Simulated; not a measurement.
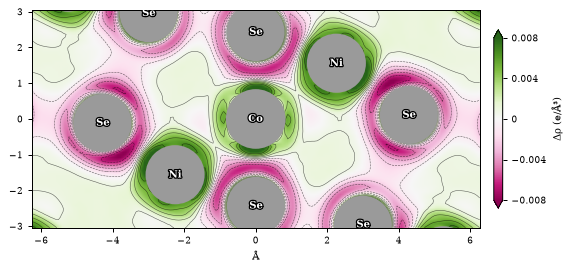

CoNi2Se4: difference of two self-consistent densities at the same geometry, ρ(LDA) − ρ(PBE), on the (010) plane of the conventional cell. Grey discs cover the cores, where the PAW densities can't be compared. Cores are masked to 0.8 Å (Co), 0.8 Å (Ni) and 0.8 Å (Se).

Space group C2/m; computed without spin polarisation. The cell comes from a database of computed structures, not from a measurement.

Both runs: unnamed code, scalar-relativistic, plane waves and PAW, same cutoff, k-points and PAW files (made with PBE).

What differs between the two levels of theory?

Against PBE, and outside the masked cores, the largest gain lies at the edge of the masked core of Co, and the largest loss, 0.008 e/Å³, lies 1.1 Å from a selenium nucleus and 1.5 Å from a nickel one. Bader charges are Co +0.41, Ni +0.38 and Se −0.33 to −0.26 e with PBE and Co +0.34, Ni +0.31 and Se −0.27 to −0.21 e with LDA. At this volume the pressure is 0 GPa with PBE and −10 GPa with LDA.

Run times: 100 s (LDA) and 110 s (base cell), on 2 threads of Arm Neoverse N1, on a shared host.
